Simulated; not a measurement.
# Nb3B4: what the fields show

```yaml
crystal:
  lattice:
    - [3.11995, 0.00000, 0.00000]
    - [0.00000, 3.27762, 0.00000]
    - [0.00000, 0.00000, 13.99482]
  atoms:
    - { symbol: Nb, position: [0.50000, 0.00000, 0.18517] }
    - { symbol: Nb, position: [0.00000, 0.50000, 0.68517] }
    - { symbol: Nb, position: [0.00000, 0.50000, 0.31483] }
    - { symbol: Nb, position: [0.50000, 0.00000, 0.81483] }
    - { symbol: Nb, position: [0.00000, 0.00000, 0.00000] }
    - { symbol: Nb, position: [0.50000, 0.50000, 0.50000] }
    - { symbol: B, position: [0.00000, 0.00000, 0.43575] }
    - { symbol: B, position: [0.50000, 0.50000, 0.93575] }
    - { symbol: B, position: [0.50000, 0.50000, 0.06425] }
    - { symbol: B, position: [0.00000, 0.00000, 0.56425] }
    - { symbol: B, position: [0.50000, 0.00000, 0.36774] }
    - { symbol: B, position: [0.00000, 0.50000, 0.86774] }
    - { symbol: B, position: [0.00000, 0.50000, 0.13226] }
    - { symbol: B, position: [0.50000, 0.00000, 0.63226] }
```

Space group Immm; a structure from a database of computed crystals, not necessarily the ambient phase; computed without spin polarisation.

Method: DFT PBE+D3(BJ), scalar-relativistic, plane waves, PAW.

The density is the valence pseudo-density of a PAW calculation; it isn't the true density close to the nuclei.

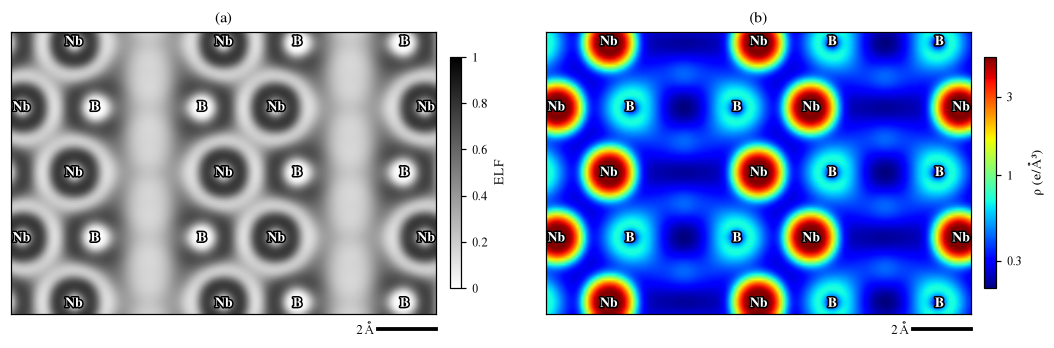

Figure 1. (a) electron localisation function; (b) valence pseudo-density on the (11̄0) plane of the conventional cell.

What do the fields say about this system?

Answer.
- The section cuts through Nb and B sites.
- Nb–B (2.38 Å): ρ is about 0.43 e/Å³ halfway; the ELF peaks at about 0.65 in the valence shell of B, 0.7 Å from its nucleus, and is about 0.25 at the midpoint.
- Nb–Nb (2.90 Å): ρ is about 0.28 e/Å³ halfway; the ELF is about 0.25 at the midpoint (no shared electron pair shows on this line).
- Nb–B (2.56 Å): the density is about 0.33 e/Å³ at the midpoint; the ELF peaks at about 0.75 in the valence shell of B, 0.8 Å from its nucleus, and is about 0.20 at the midpoint.
- Between the atoms the lowest density in this plane is 0.2 e/Å³.
- The features right at Nb lie inside the PAW spheres, where the map follows smoothed inner orbitals and isn't to be read closely.

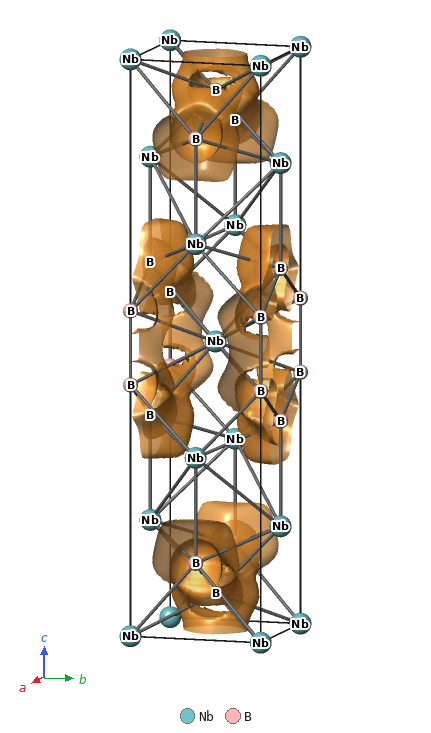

Figure 2. Isosurface of the electron localisation function at 0.6 (orange), seen slightly off an axis. Only the valence region is drawn (cores and ρ < 0.01 e/Å³ removed). Sticks mark near contacts.

Where are the electrons localised?

Answer. At this value the surface marks out channels that run through the cell in one direction, counted in one cell of 14 atoms. Regions shared between cells count once. Along the contacts the grid gives the following. B–B (1.80 Å): the ELF peaks at about 0.85 between the atoms. Nb–B (2.36 Å): the ELF peaks at about 0.60 in the valence shell of B, 0.7 Å from its nucleus, and is about 0.25 at the midpoint.

Metal or insulator at this level of theory?

Answer. It has no gap at the Fermi level in this calculation.

Cost: the PBE+D3(BJ) cell relaxation behind this (7 atoms in its input) took 2.5 min (wall time) on 2 threads of Intel Xeon Platinum 8559C (Emerald Rapids), with a peak memory of 1.3 GiB. Launch command: `dft run input.yaml --threads 2 --pin off --max-ram 5120MiB --backend cpu --events-out ev --progress --plain --runs-dir out`. The host was shared, so the time is rough. The program was a development build.
